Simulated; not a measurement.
**TiAl3: a line through a two-coordinate scan**

Aim: follow the energy of TiAl₃ (I4/mmm, No. 139; 4 atoms in the cell) along one coordinate, volume per atom, with the other held at c/a of the conventional cell = 2.433.

Method: DFT LDA, scalar-relativistic, plane waves, PAW.

16 further runs of the same task are left out: 16 set aside as unsound or not needed.

## Step 1: Starting point

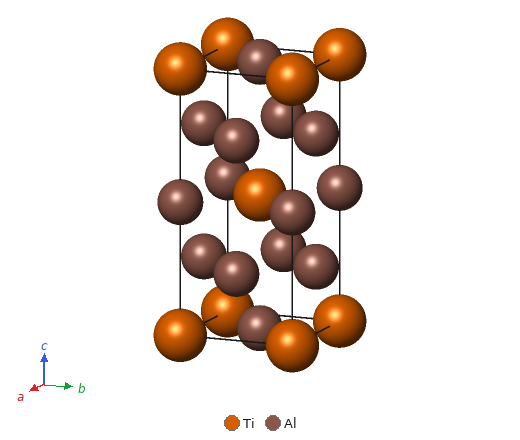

The starting structure, seen slightly off an axis (titanium orange, aluminium brown). Atoms on the faces are drawn again on the opposite ones. The cell drawn here is the conventional one.

Coordinates:

```cif
data_structure
_symmetry_space_group_name_H-M 'I4/mmm'
_symmetry_Int_Tables_number 139
_cell_length_a 3.7787
_cell_length_b 3.7787
_cell_length_c 8.4835
_cell_angle_alpha 90.000
_cell_angle_beta 90.000
_cell_angle_gamma 90.000
_cell_volume 121.13
loop_
_atom_site_label
_atom_site_type_symbol
_atom_site_symmetry_multiplicity
_atom_site_Wyckoff_symbol
_atom_site_fract_x
_atom_site_fract_y
_atom_site_fract_z
_atom_site_occupancy
Ti1 Ti 2 a 0.00000 0.00000 0.00000 1
Al1 Al 2 b 0.50000 0.50000 0.00000 1
Al2 Al 4 d 0.00000 0.50000 0.25000 1
```

It goes back to an entry of the Materials Project, which need not be the stable form.

This cell was relaxed beforehand with the same method: volume 15.14 Å³/atom, gap on the mesh none (metal).

## Step 2: What is varied

The energy is mapped over volume and the cell's shape.

The axes are (1) volume per atom: 7 values from 12.72 to 17.56 Å³; (2) c/a of the conventional cell: 7 values from 2.072 to 2.433.

Nothing else is relaxed (symmetry fixes all fractional coordinates). Energies count from the relaxed crystal. Points are written as (first, second).

## Step 3: Point (12.72 Å³, 2.433)

input.yaml

```yaml
crystal:
  lattice:
    - [-1.735668198, 1.735668198, 4.2220128917]
    - [1.735668198, -1.735668198, 4.2220128917]
    - [1.735668198, 1.735668198, -4.2220128917]
  atoms:
    - { symbol: Ti, position: [0.0, 0.0, 0.0] }
    - { symbol: Al, position: [0.5, 0.5, 0.0] }
    - { symbol: Al, position: [0.75, 0.25, 0.5] }
    - { symbol: Al, position: [0.25, 0.75, 0.5] }
basis:
  ecutwfc: 520.0
kpoints:
  mp_grid: { grid: [16, 16, 16] }
hamiltonian:
  xc: lda
  pseudopotentials: { kind: paw, paw: { folder: soft_1 } }
scf:
  occupations: { method: gaussian, width: 0.15 }
output:
  forces: true
  stress: true
  eigenvalues: true
```

On the command line:

```bash
> dft run input.yaml --threads 2 --pin off --max-ram 4096MiB --backend cpu --events-out ev --progress --plain --runs-dir out
```

The log of the run, shortened:

```text
Warning: <dir> the record states the generating functional pbe (its physics header spells it `PBE`), which answers neither for hamiltonian.xc's functional nor for the lda family's — results may be inconsistent (PPs are generated against a specific XC)
[...]
Warning: RAYON_NUM_THREADS=2 ignored (pool sized by the plan → 2); use --threads N
[...]
Pseudopotentials: kind: paw
Pseudopotential: Ti, paw, valence charge 12, recommended cutoff 420 eV (normal), <dir>
Pseudopotential: Al, paw, valence charge 3, recommended cutoff 420 eV (normal), <dir>
Functional definition: SPW92
[...]
Crystal: 4 atoms, lattice volume = 50.876 Å³
Basis set: ecut = 520 eV, 1371 PW (Γ)
Bands: 15, of which v1, the nominal top of the filled ones, is band 11 counted from 1 (10 counted from 0)
Symmetry: 16 space group operations
Space group: I4/mmm (ITA 139), of the structure as read, at distance tolerance 3.7e-5 Å
k-points: 349 of 4096
[...]
SCF iter   1: F=—  HF=-3990.197191 eV  |F-HF|=—  |Δ(HF+E_count)|=         —  Δρ=3.42e-2  dr2=9.16e-1  ethr=3.10e-3  ⟨swp⟩=5.3  Hψ=28077  notcnv=0
[...]
SCF iter   7: F=-3989.636926 eV  HF=-3989.636926 eV  |F-HF|=4.75e-9  |Δ(HF+E_count)|=   8.26e-8  Δρ=3.25e-6  dr2=7.29e-9  ethr=4.76e-10  ⟨swp⟩=5.5  Hψ=24004  notcnv=0
[...]
SCF converged after 7 iterations
Free energy (F): -3989.636926 eV
[...]
E sigma→0 (E₀):  -3989.630314 eV
Entropy (-TS):   -0.013224 eV (-3.306 meV/atom)
Fermi energy:    12.000867 eV
[...]
--- Forces (eV/Å), atoms counted from 1 ---
  atom   1  Ti    -0.00000000     0.00000000     0.00000000
  atom   2  Al     0.00000000    -0.00000000     0.00000000
  atom   3  Al     0.00000000     0.00000000     0.00000000
  atom   4  Al    -0.00000000    -0.00000000    -0.00000000
[...]
--- Stress (GPa, compression-positive) ---
       38.795179       0.000000       0.000000
        0.000000      38.795179      -0.000000
        0.000000      -0.000000      12.204565
  P = ⅓ Tr σ = 29.9316 GPa (299.316 kbar)
--- Band table (eV; the first three rows and the last of 349) ---
  k-point 0: bands = ["-43.2142", "-19.8978", "-19.8978", "-19.8685", "0.7947", "8.2645", "8.5028", "10.2211", "10.9022", "10.9022", "13.1379", "14.2954", "14.8077", "14.8077", "16.2666"]
[...]
```

It took 19 s on 2 threads of Arm Neoverse N1, shared host; peak memory 0.57 GiB.

Energy on the map's scale: 246 meV/atom.

## Step 4: Grid point (13.53 Å³, 2.433)

input.yaml: that of step 3 with these lines changed.

```diff
@@ -2,5 +2,5 @@
   lattice:
-    - [-1.735668198, 1.735668198, 4.2220128917]
-    - [1.735668198, -1.735668198, 4.2220128917]
-    - [1.735668198, 1.735668198, -4.2220128917]
+    - [-1.7716265416, 1.7716265416, 4.3094815626]
+    - [1.7716265416, -1.7716265416, 4.3094815626]
+    - [1.7716265416, 1.7716265416, -4.3094815626]
   atoms:
```

On the command line:

```bash
> dft run input.yaml --threads 2 --pin off --max-ram 4096MiB --backend cpu --events-out ev --progress --plain --runs-dir out
```

The log of the run, shortened:

```text
[...]
SCF converged after 7 iterations
Free energy (F): -3990.110083 eV
[...]
E sigma→0 (E₀):  -3990.103200 eV
Entropy (-TS):   -0.013764 eV (-3.441 meV/atom)
Fermi energy:    11.192161 eV
[...]
--- Forces (eV/Å), atoms counted from 1 ---
  atom   1  Ti     0.00000000     0.00000000     0.00000000
  atom   2  Al     0.00000000     0.00000000    -0.00000000
  atom   3  Al     0.00000000    -0.00000000     0.00000000
  atom   4  Al     0.00000000    -0.00000000     0.00000000
[...]
--- Stress (GPa, compression-positive) ---
       25.214503       0.000000       0.000000
        0.000000      25.214503      -0.000000
        0.000000       0.000000       2.370381
  P = ⅓ Tr σ = 17.5998 GPa (175.998 kbar)
--- Band table (eV; the first three rows and the last of 349) ---
  k-point 0: bands = ["-44.2124", "-20.8719", "-20.8719", "-20.8445", "0.3195", "7.5192", "7.7953", "9.5670", "10.1405", "10.1405", "12.2694", "13.5035", "13.8011", "13.8011", "15.0215"]
[...]
```

Wall time 24 s (2 threads of Arm Neoverse N1, shared host); peak memory 0.58 GiB.

On the map this point reads 128 meV/atom.

## Step 5: Grid point (15.14 Å³, 2.433)

input.yaml: that of step 4 with these lines changed.

```diff
@@ -2,5 +2,5 @@
   lattice:
-    - [-1.7716265416, 1.7716265416, 4.3094815626]
-    - [1.7716265416, -1.7716265416, 4.3094815626]
-    - [1.7716265416, 1.7716265416, -4.3094815626]
+    - [-1.839521009, 1.839521009, 4.4746348543]
+    - [1.839521009, -1.839521009, 4.4746348543]
+    - [1.839521009, 1.839521009, -4.4746348543]
   atoms:
```

On the command line:

```bash
> dft run input.yaml --threads 2 --pin off --max-ram 4096MiB --backend cpu --events-out ev --progress --plain --runs-dir out
```

The log of the run, shortened:

```text
[...]
SCF converged after 7 iterations
Free energy (F): -3990.455435 eV
[...]
E sigma→0 (E₀):  -3990.447902 eV
Entropy (-TS):   -0.015066 eV (-3.766 meV/atom)
Fermi energy:    9.805211 eV
[...]
--- Forces (eV/Å), atoms counted from 1 ---
  atom   1  Ti     0.00000000     0.00000000     0.00000000
  atom   2  Al     0.00000000     0.00000000     0.00000000
  atom   3  Al     0.00000000     0.00000000     0.00000000
  atom   4  Al    -0.00000000    -0.00000000    -0.00000000
[...]
--- Stress (GPa, compression-positive) ---
        6.589473       0.000000       0.000000
        0.000000       6.589473      -0.000000
        0.000000      -0.000000     -10.165213
  P = ⅓ Tr σ = 1.0046 GPa (10.046 kbar)
--- Band table (eV; the first three rows and the last of 349) ---
  k-point 0: bands = ["-45.9341", "-22.5544", "-22.5544", "-22.5333", "-0.4615", "6.2375", "6.6130", "8.4353", "8.8403", "8.8403", "10.7699", "12.0968", "12.0968", "12.1507", "12.8623"]
[...]
```

Run time: 26 s. Hardware: 2 threads of Arm Neoverse N1, shared host; peak memory 0.62 GiB.

Energy on the map's scale: 42 meV/atom.

## Step 6: The run at (15.95 Å³, 2.433)

input.yaml: that of step 5 with these lines changed.

```diff
@@ -2,5 +2,5 @@
   lattice:
-    - [-1.839521009, 1.839521009, 4.4746348543]
-    - [1.839521009, -1.839521009, 4.4746348543]
-    - [1.839521009, 1.839521009, -4.4746348543]
+    - [-1.8716596153, 1.8716596153, 4.5528120142]
+    - [1.8716596153, -1.8716596153, 4.5528120142]
+    - [1.8716596153, 1.8716596153, -4.5528120142]
   atoms:
```

On the command line:

```bash
> dft run input.yaml --threads 2 --pin off --max-ram 4096MiB --backend cpu --events-out ev --progress --plain --runs-dir out
```

The log of the run, shortened:

```text
[...]
SCF converged after 7 iterations
Free energy (F): -3990.417754 eV
[...]
E sigma→0 (E₀):  -3990.409856 eV
Entropy (-TS):   -0.015795 eV (-3.949 meV/atom)
Fermi energy:    9.205790 eV
[...]
--- Forces (eV/Å), atoms counted from 1 ---
  atom   1  Ti    -0.00000000    -0.00000000     0.00000000
  atom   2  Al    -0.00000000     0.00000000    -0.00000000
  atom   3  Al    -0.00000000     0.00000000     0.00000000
  atom   4  Al     0.00000000    -0.00000000     0.00000000
[...]
--- Stress (GPa, compression-positive) ---
        0.268742       0.000000       0.000000
        0.000000       0.268742       0.000000
       -0.000000       0.000000     -14.029692
  P = ⅓ Tr σ = -4.4974 GPa (-44.974 kbar)
--- Band table (eV; the first three rows and the last of 349) ---
  k-point 0: bands = ["-46.6806", "-23.2851", "-23.2851", "-23.2675", "-0.7858", "5.6816", "6.1147", "7.9421", "8.2812", "8.2812", "10.1182", "11.3696", "11.3696", "11.5676", "11.9205"]
[...]
```

Wall time 33 s (2 threads of Arm Neoverse N1, shared host); peak memory 0.63 GiB.

That is 51 meV/atom from the zero.

## Step 7: Grid point (16.76 Å³, 2.433)

input.yaml: that of step 6 with these lines changed.

```diff
@@ -2,5 +2,5 @@
   lattice:
-    - [-1.8716596153, 1.8716596153, 4.5528120142]
-    - [1.8716596153, -1.8716596153, 4.5528120142]
-    - [1.8716596153, 1.8716596153, -4.5528120142]
+    - [-1.9027474134, 1.9027474134, 4.6284330832]
+    - [1.9027474134, -1.9027474134, 4.6284330832]
+    - [1.9027474134, 1.9027474134, -4.6284330832]
   atoms:
```

On the command line:

```bash
> dft run input.yaml --threads 2 --pin off --max-ram 4096MiB --backend cpu --events-out ev --progress --plain --runs-dir out
```

The log of the run, shortened:

```text
Warning: <dir> the record states the generating functional pbe (its physics header spells it `PBE`), which answers neither for hamiltonian.xc's functional nor for the lda family's — results may be inconsistent (PPs are generated against a specific XC)
[...]
Warning: RAYON_NUM_THREADS=2 ignored (pool sized by the plan → 2); use --threads N
[...]
[... 4 set-up lines as earlier in the session ...]
[...]
Crystal: 4 atoms, lattice volume = 67.028 Å³
Basis set: ecut = 520 eV, 1769 PW (Γ)
Bands: 15, of which v1, the nominal top of the filled ones, is band 11 counted from 1 (10 counted from 0)
[... 1 set-up line as earlier in the session ...]
Space group: I4/mmm (ITA 139), of the structure as read, at distance tolerance 4.1e-5 Å
k-points: 349 of 4096
[...]
the search or the solves at the SCF's close seem to have found levels that the self-consistency loop had missed (the run counts 2). By its estimate they hold under 1e-12 electrons; where the run keeps them, the occupations were computed again with them
[...]
SCF converged after 7 iterations
Free energy (F): -3990.282691 eV
[...]
E sigma→0 (E₀):  -3990.274411 eV
Entropy (-TS):   -0.016560 eV (-4.140 meV/atom)
Fermi energy:    8.657415 eV
[...]
--- Forces (eV/Å), atoms counted from 1 ---
  atom   1  Ti    -0.00000000     0.00000000     0.00000000
  atom   2  Al     0.00000000     0.00000000     0.00000000
  atom   3  Al     0.00000000     0.00000000     0.00000000
  atom   4  Al    -0.00000000     0.00000000     0.00000000
[...]
--- Stress (GPa, compression-positive) ---
       -4.648587       0.000000       0.000000
        0.000000      -4.648587       0.000000
        0.000000      -0.000000     -16.813902
  P = ⅓ Tr σ = -8.7037 GPa (-87.037 kbar)
--- Band table (eV; the first three rows and the last of 349) ---
  k-point 0: bands = ["-47.3638", "-23.9548", "-23.9548", "-23.9408", "-1.0756", "5.1717", "5.6656", "7.4884", "7.7714", "7.7714", "9.5202", "10.7097", "10.7097", "11.0347", "11.0547"]
[...]
```

Run time: 40 s. Hardware: 2 threads of Arm Neoverse N1, shared host; peak memory 0.65 GiB.

Energy on the map's scale: 85 meV/atom.

## Step 8: The run at (17.56 Å³, 2.433)

input.yaml: that of step 7 with these lines changed.

```diff
@@ -2,5 +2,5 @@
   lattice:
-    - [-1.9027474134, 1.9027474134, 4.6284330832]
-    - [1.9027474134, -1.9027474134, 4.6284330832]
-    - [1.9027474134, 1.9027474134, -4.6284330832]
+    - [-1.9328145807, 1.9328145807, 4.7015714675]
+    - [1.9328145807, -1.9328145807, 4.7015714675]
+    - [1.9328145807, 1.9328145807, -4.7015714675]
   atoms:
```

On the command line:

```bash
> dft run input.yaml --threads 2 --pin off --max-ram 4096MiB --backend cpu --events-out ev --progress --plain --runs-dir out
```

The log of the run, shortened:

```text
Warning: <dir> the record states the generating functional pbe (its physics header spells it `PBE`), which answers neither for hamiltonian.xc's functional nor for the lda family's — results may be inconsistent (PPs are generated against a specific XC)
[...]
Warning: RAYON_NUM_THREADS=2 ignored (pool sized by the plan → 2); use --threads N
[...]
[... 4 set-up lines as earlier in the session ...]
[...]
Crystal: 4 atoms, lattice volume = 70.256 Å³
Basis set: ecut = 520 eV, 1897 PW (Γ)
Bands: 15, of which v1, the nominal top of the filled ones, is band 11 counted from 1 (10 counted from 0)
[... 2 set-up lines as earlier in the session ...]
k-points: 349 of 4096
[...]
the search or the solves at the SCF's close seem to have found levels that the self-consistency loop had missed (the run counts 1). By its estimate they hold under 1e-12 electrons; where the run keeps them, the occupations were computed again with them
[...]
SCF converged after 7 iterations
Free energy (F): -3990.073660 eV
[...]
E sigma→0 (E₀):  -3990.064982 eV
Entropy (-TS):   -0.017357 eV (-4.339 meV/atom)
Fermi energy:    8.154458 eV
[...]
--- Forces (eV/Å), atoms counted from 1 ---
  atom   1  Ti     0.00000000    -0.00000000     0.00000000
  atom   2  Al     0.00000000    -0.00000000    -0.00000000
  atom   3  Al     0.00000000     0.00000000     0.00000000
  atom   4  Al    -0.00000000     0.00000000    -0.00000000
[...]
--- Stress (GPa, compression-positive) ---
       -8.460399       0.000000       0.000000
        0.000000      -8.460399      -0.000000
        0.000000      -0.000000     -18.776406
  P = ⅓ Tr σ = -11.8991 GPa (-118.991 kbar)
--- Band table (eV; the first three rows and the last of 349) ---
  k-point 0: bands = ["-47.9902", "-24.5695", "-24.5695", "-24.5588", "-1.3356", "4.7027", "5.2595", "7.0702", "7.3053", "7.3053", "8.9705", "10.1091", "10.1091", "10.2576", "10.5464"]
[...]
```

Wall time 36 s (2 threads of Arm Neoverse N1, shared host); peak memory 0.68 GiB.

That is 137 meV/atom from the zero.

## Step 9: What came out

```
volume per atom (Å³)  step  energy (meV/atom)  slope (meV/atom per Å³)  pressure (GPa)
               12.72     3                246                     −187            29.9
               13.53     4                128                     −110            17.6
               14.33     –                 64                      −51             8.2
               15.14     5                 42                       −6             1.0
               15.95     6                 51                       28            −4.5
               16.76     7                 85                       54            −8.7
               17.56     8                137                       74           −11.9
```

Energies count from the relaxed crystal. Rows without a step come from runs not printed here or follow by symmetry. Slopes come from the forces (and the stress, where the cell changes), not from differences of energies.

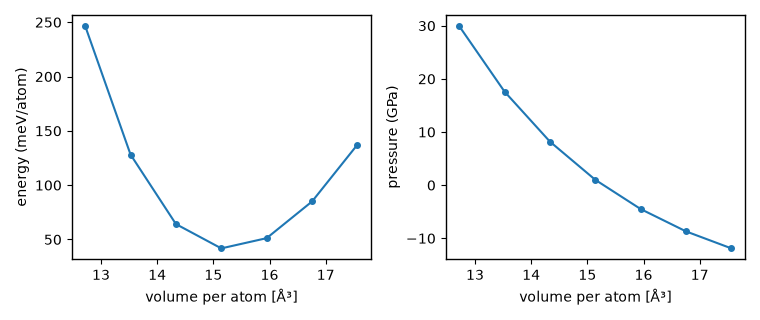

Energy and pressure along the line.

In words: Along the line the energy is lowest at 15.14 Å³, 42 meV/atom from the zero. A fit to energies and slopes at the lowest point and its two neighbours puts the minimum at 15.275 Å³, with a curvature of about 46 meV/atom per (Å³)². V·d²E/dV² there is about 110 GPa, a bulk modulus under this line's constraint. The well is lopsided: two grid steps out, the energy rises by 86 meV/atom towards smaller values and 43 meV/atom towards larger ones. The highest point computed, at 12.72 Å³, lies 205 meV/atom above the lowest. This is one cut through a surface in two coordinates; the map's lowest point lies off it.
